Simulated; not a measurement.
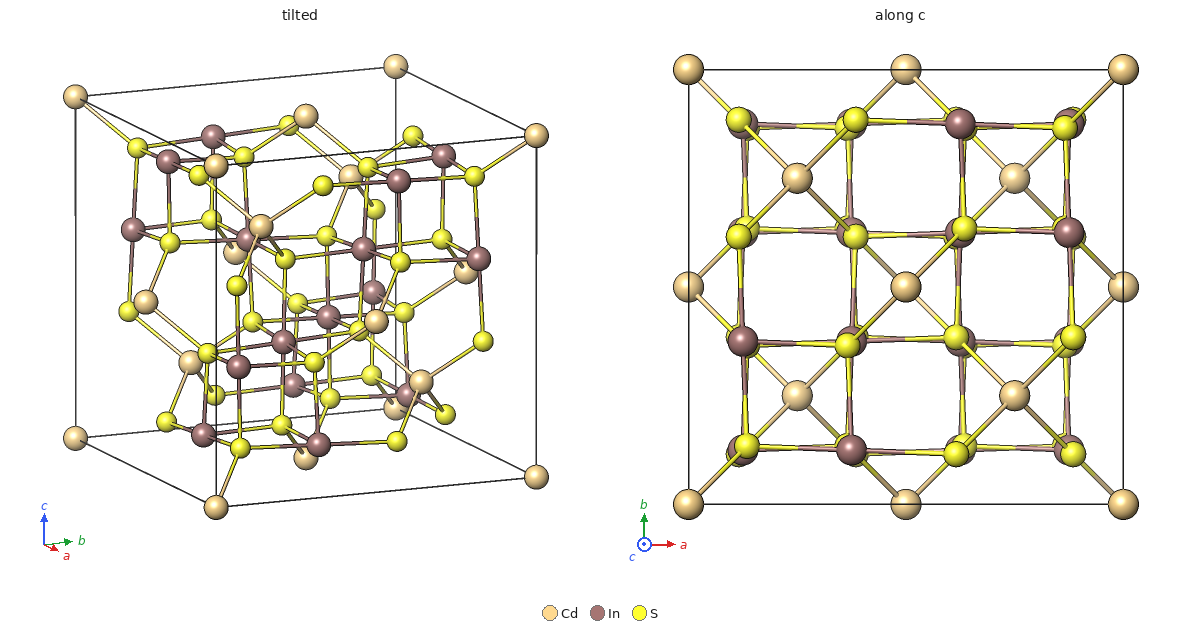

We look at a ball-and-stick model of the crystal slightly off an axis and along the c axis. The lines enclose the conventional unit cell; boundary atoms appear with their images.

CdIn$_{2}$S$_{4}$, spinel, space group Fd-3m (No. 227), a = 10.918 Å, b = 10.918 Å, c = 10.918 Å, α = 90.00°, β = 90.00°, γ = 90.00°. The starting point was a structure as deposited in the Crystallography Open Database. Earlier steps of the study may have refined or changed the cell and positions. It was the input of a calculation with the program.

This one geometry was computed with an electronic-structure code (DFT, plane waves, PAW) at six levels of theory: PBE with spin-orbit coupling, dielectric-dependent PBE0 (fraction 1/eps_inf of PBE), PBE, r2SCAN, HSE06 and LDA. It was relaxed beforehand with r2SCAN.

### Which level gives the highest pressure at this volume, and what does that say about its equilibrium volume?

Highest: PBE with spin-orbit coupling (1.8 GPa) and PBE (1.9 GPa), which points to the largest equilibrium volume. Lowest, with the smallest volume: LDA (-3.4 GPa). Levels within 0.5 GPa of each other can't be told apart.

### How does the band gap change with the level of theory?

LDA: a gap of 0.91 eV, indirect; PBE: a gap of 1.20 eV, indirect; PBE with spin-orbit coupling: a gap of 1.20 eV, indirect; r2SCAN: a gap of 1.77 eV, indirect; dielectric-dependent PBE0 (fraction 1/eps_inf of PBE): a gap of 2.12 eV, indirect; HSE06: a gap of 2.22 eV, indirect.

### Collect the results in a table.

| level | cutoff (eV) | k-mesh of the run's cell | gap (eV) | pressure (GPa) |
| --- | --- | --- | --- | --- |
| PBE with spin-orbit coupling | 420 | 4×4×4 | 1.20 | 1.8 |
| dielectric-dependent PBE0 (fraction 1/eps_inf of PBE) | 420 | 2×2×2 | 2.12 | 0.7 |
| PBE | 420 | 4×4×4 | 1.20 | 1.9 |
| r2SCAN | 500 | 4×4×4 | 1.77 | 0.0 |
| HSE06 | 420 | 2×2×2 | 2.22 | -0.1 |
| LDA | 420 | 4×4×4 | 0.91 | -3.4 |

Gaps are taken on the k-mesh or band path of each run.

Time and hardware: 6 timed runs behind this (inputs of 14 atoms) took 7 s to 3.3 min of wall time each (median 51 s), on 4 threads of Arm Neoverse V1. For example: LDA single point, 7 s; r2SCAN single point, 14 s; PBE band structure, 18 s; HSE06 single point, 1.9 min. Launch command: `dft run input.yaml --threads 4 --pin off --max-ram 7372MiB --backend cpu --events-out ev --progress --plain --runs-dir out`. This isn't a like-for-like benchmark. The hosts were shared, so the times are rough. The program was a development build.
